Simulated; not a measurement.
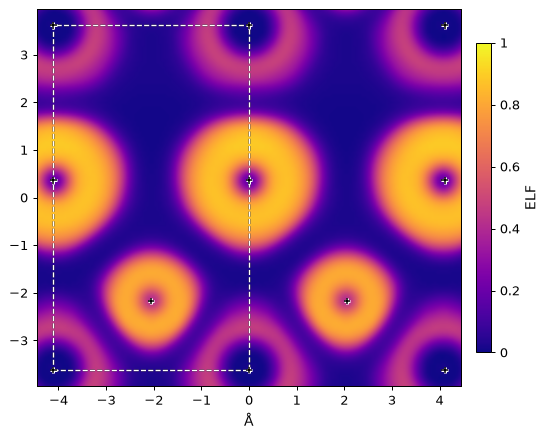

The electron localisation function on a plane through atoms (crosses mark nuclei in the plane).

These are results of an electronic-structure code, Kohn-Sham DFT of a periodic cell, LDA, built-in PAW, not measurements.

Candidates:
A. PbClF, a = 4.11 Å, b = 4.11 Å, c = 7.23 Å, α = 90.00°, β = 90.00°, γ = 90.00°. Space group P4/nmm; computed pressure about −4 GPa in this cell.
B. BaLiF3, a = 3.89 Å, b = 3.89 Å, c = 3.89 Å, α = 90.00°, β = 90.00°, γ = 90.00°. Space group Pm-3m; a structure from a database of computed crystals, not necessarily the ambient phase.
C. CuPt, a = 2.76 Å, b = 2.76 Å, c = 12.90 Å, α = 90.00°, β = 90.00°, γ = 120.00°. Space group R-3m; a structure from a database of computed crystals, not necessarily the ambient phase; computed pressure about −17 GPa in this cell.

Which system is this?

Candidate A: PbClF on the (100) plane of the conventional cell, which holds Pb, Cl and F. Pb–F (2.51 Å): the ELF is about 0.15 at the midpoint: no localised pair shows between them.

Time and hardware: 3 timed runs behind this (inputs of 2 to 6 atoms) took 7.9 to 40 s of wall time each, on 1 to 2 threads of Intel Xeon at 2.3 GHz or Intel Xeon at 2.5 GHz (Skylake/Cascade Lake). The hosts were shared with other jobs. The program was a development build.
